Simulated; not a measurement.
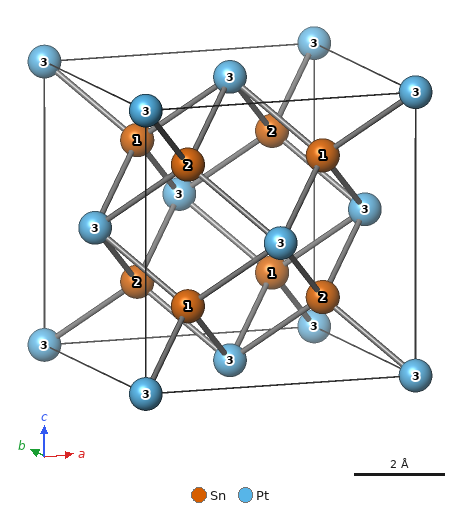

This is solid Sn$_{2}$Pt (set up in Fm-3m). Style: ball-and-stick. Shown: the conventional cell (4 times the calculation's cell), slightly off an axis. Lengths and directions refer to the drawn axes.

All numbers below come from DFT PBEsol, scalar-relativistic, plane waves, PAW. Settings: plane-wave cutoff 420 eV; k-point mesh 12 × 12 × 12; occupations gaussian; smearing width 0.1 eV; no spin polarisation.

The variant: The crystal is put under a hydrostatic pressure of 40 GPa. Cell and atoms are relaxed at that pressure.

> What is the effect?

It costs 433 meV per atom. Pressure: 0.0 GPa before, 40.0 GPa after. Both are metals. The drawn cell changes as follows: a = b = c 6.455 → 6.008 Å (−6.9 %); the volume changes by −19.4 %. No atom moves by more than 0.005 Å relative to the cell. Some distances before and after: Pt–Sn 2.795 → 2.602 Å. The space group stays Fm-3m (No. 225).

Drawn alike, the variant:

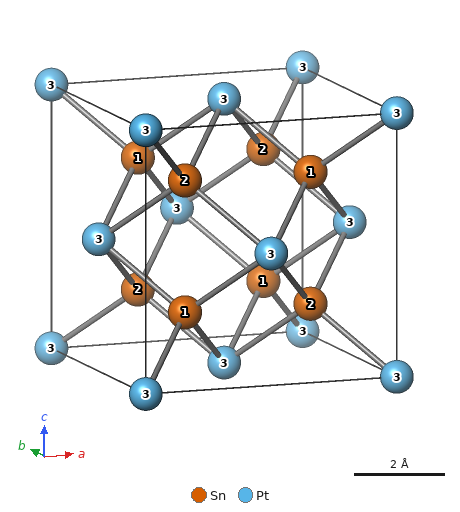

Time and hardware: of two of the runs behind this (inputs of 3 atoms), the shorter needed 25 s of wall time and the longer 36 s, on one thread of Arm Neoverse V1 (where recorded). For example: PBEsol cell relaxation, 36 s. Some hosts were shared, and the program was a development build.
